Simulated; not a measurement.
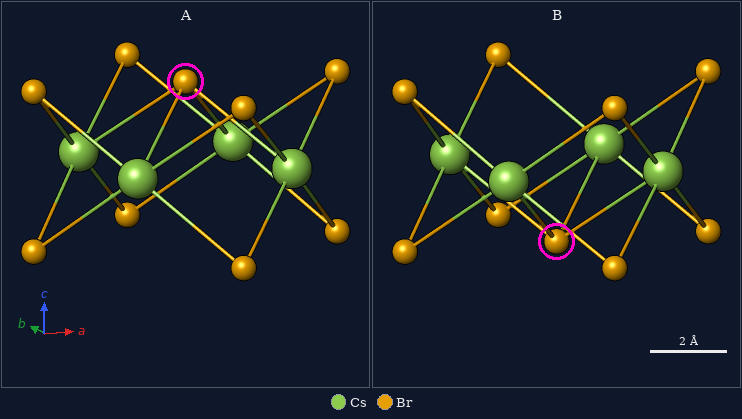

The two relaxed end points of a path for a defect cell of composition Cs₈Br₇ with a Br vacancy (15 atoms in the cell). The picture is a ball-and-stick view of the atoms within 5.2 Å of the middle of the path, seen slightly off an axis. The moving atom is ringed, with any periodic copies. Bonds to atoms that aren't drawn are left out.

These are results of DFT, PAW plane waves, LDA, not measurements.

Input file:
```yaml
crystal:
  lattice:
    - [8.636212, 0.0, 0.0]
    - [0.0, 8.636212, 0.0]
    - [0.0, 0.0, 8.636212]
  atoms:
    - { symbol: Cs, position: [0.00065407, 0.00216449, 0.00198584] }
    - { symbol: Br, position: [0.24663355, 0.24936672, 0.24882543] }
    - { symbol: Cs, position: [0.00315779, -0.00086342, 0.49922291] }
    - { symbol: Br, position: [0.24959252, 0.24789658, 0.74915633] }
    - { symbol: Cs, position: [-0.00432578, 0.50171403, -0.00349519] }
    - { symbol: Br, position: [0.24814145, 0.7505298, 0.24948851] }
    - { symbol: Cs, position: [-0.00062387, 0.49715178, 0.50035787] }
    - { symbol: Br, position: [0.25366234, 0.7497458, 0.74894547] }
    - { symbol: Cs, position: [0.50062423, 0.00036002, -0.00076093] }
    - { symbol: Br, position: [0.74977914, 0.25079756, 0.25055888] }
    - { symbol: Cs, position: [0.50214703, 9.299e-05, 0.50043812] }
    - { symbol: Br, position: [0.75219155, 0.24733834, 0.74830888] }
    - { symbol: Cs, position: [0.49903037, 0.50216956, -0.0009872] }
    - { symbol: Br, position: [0.75470248, 0.75639904, 0.24795021] }
    - { symbol: Cs, position: [0.49917283, 0.49697247, 0.50183382] }
kpoints:
  mp_grid: { grid: [2, 2, 2] }
magnetization:
  spin_polarized: false
scf:
  occupations: { method: fermi_dirac, width: 0.1 }
hamiltonian:
  pseudopotentials: { kind: paw }
  xc: lda
basis:
  ecutwfc: 420
neb:
  images: 5
  relax_end_points: true
  climbing: true
  f_tol: 0.05
  max_iterations: 40
  order_check: false
  final_atoms:
    - { symbol: Cs, position: [0.00065407, 0.00216449, 0.00198584] }
    - { symbol: Br, position: [0.24663355, 0.24936672, 0.24882543] }
    - { symbol: Cs, position: [0.00315779, -0.00086342, 0.49922291] }
    - { symbol: Br, position: [0.24959252, 0.24789658, 0.74915633] }
    - { symbol: Cs, position: [-0.00432578, 0.50171403, -0.00349519] }
    - { symbol: Br, position: [0.24814145, 0.7505298, 0.24948851] }
    - { symbol: Cs, position: [-0.00062387, 0.49715178, 0.50035787] }
    - { symbol: Br, position: [0.25366234, 0.7497458, 0.74894547] }
    - { symbol: Cs, position: [0.50062423, 0.00036002, -0.00076093] }
    - { symbol: Br, position: [0.74977914, 0.25079756, 0.25055888] }
    - { symbol: Cs, position: [0.50214703, 9.299e-05, 0.50043812] }
    - { symbol: Br, position: [0.75219155, 0.24733834, 0.74830888] }
    - { symbol: Cs, position: [0.49903037, 0.50216956, -0.0009872] }
    - { symbol: Br, position: [0.75333785, 0.75013805, -0.2505158] }
    - { symbol: Cs, position: [0.49917283, 0.49697247, 0.50183382] }
```

Command:
```bash
dft run input.yaml --threads 4 --pin off --max-ram 8192MiB --backend cpu --events-out ev --progress --plain --runs-dir out
```

> What barrier does the band find between them, and by what path?

The two ends have the same energy, and the highest point, image 3, lies 0.41 eV above the start. It is a vacancy jump: a nearby atom moves into the empty site and leaves its own site empty. A Br atom travels furthest, 4.31 Å from end to end, along −c, on a straight line. At the highest image its nearest neighbour (Cs) is 3.29 Å away, against 3.76 Å at the start, and the surrounding atoms stand up to 0.19 Å off the mean of their end positions. The band converged in 3 iterations. The largest component of the band force went from 0.6 to 0.033 eV/Å. The climbing image converged on the top of the path. Its curvatures weren't checked.

Energies of the converged images:

| image | path (Å) | E (eV) |
| --- | --- | --- |
| 0 | 0.00 | 0.000 |
| 1 | 0.71 | 0.115 |
| 2 | 1.42 | 0.315 |
| 3 | 2.13 | 0.411 |
| 4 | 2.84 | 0.315 |
| 5 | 3.56 | 0.114 |
| 6 | 4.27 | 0.000 |

The geometry at the top of the path:

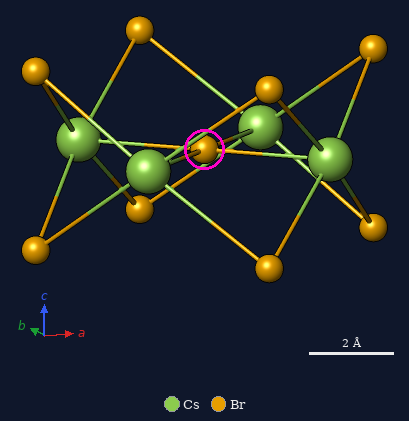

Limits of the set-up: the cell has an odd number of electrons but was run without spin polarisation.

Run time: the run behind this (15 atoms in its input) took 90 s of wall time on 4 threads of Intel Xeon Platinum 8488C (Sapphire Rapids), with a peak memory of 2.4 GiB. The host was shared, and the program was a development build.
